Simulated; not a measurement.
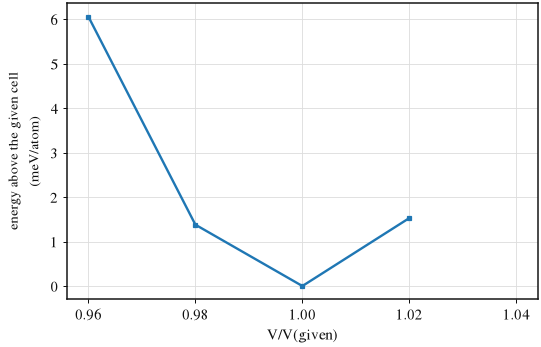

The picture above shows the energy above the given cell against V/V(given) for InSb, space group Pmm2 (No. 25).

Structure:
```
In Sb
1.0
     3.16146    0.00000    0.00000
     0.00000    5.64200    0.00000
     0.00000    0.00000    3.30713
In Sb
1 1
Direct
  0.00000 0.00000 0.12405
  0.00000 0.50000 0.62595
```

How it was computed, with an electronic-structure code: plane-wave density functional theory, PAW datasets, Gaussian smearing 0.05 eV: equation of state, the given zero-pressure cell scaled in volume with shape and atoms relaxed (as far as symmetry leaves them free). Level: RPBE, no spin polarisation. The state reached is without moments.

| setting | value |
| --- | --- |
| exact exchange fraction | 0 |
| fraction rule | fixed |
| exchange screening | 0 1/Å |
| wave cutoff | 420 eV |
| k mesh | 8×4×8 |

V(given) is 29.49 Å³/atom.

The point at V/V(given) 1.04 is left out of the plot. What does the calculation give there?

```tsv
V/V(given)	energy above the given cell (meV/atom)
1.04	5.59
```

Note: no spin-orbit coupling, which matters for these elements.

Time and hardware: 5 of the runs behind this (RPBE fixed-volume relaxation; inputs of 2 atoms) took 4.8 to 7 s of wall time each (median 5.1 s), on 4 threads of Arm Neoverse V1. Launch command: `dft run input.yaml --threads 4 --pin off --max-ram 8192MiB --backend cpu --events-out ev --progress --plain --runs-dir out`. The hosts were shared, and the program was a development build.
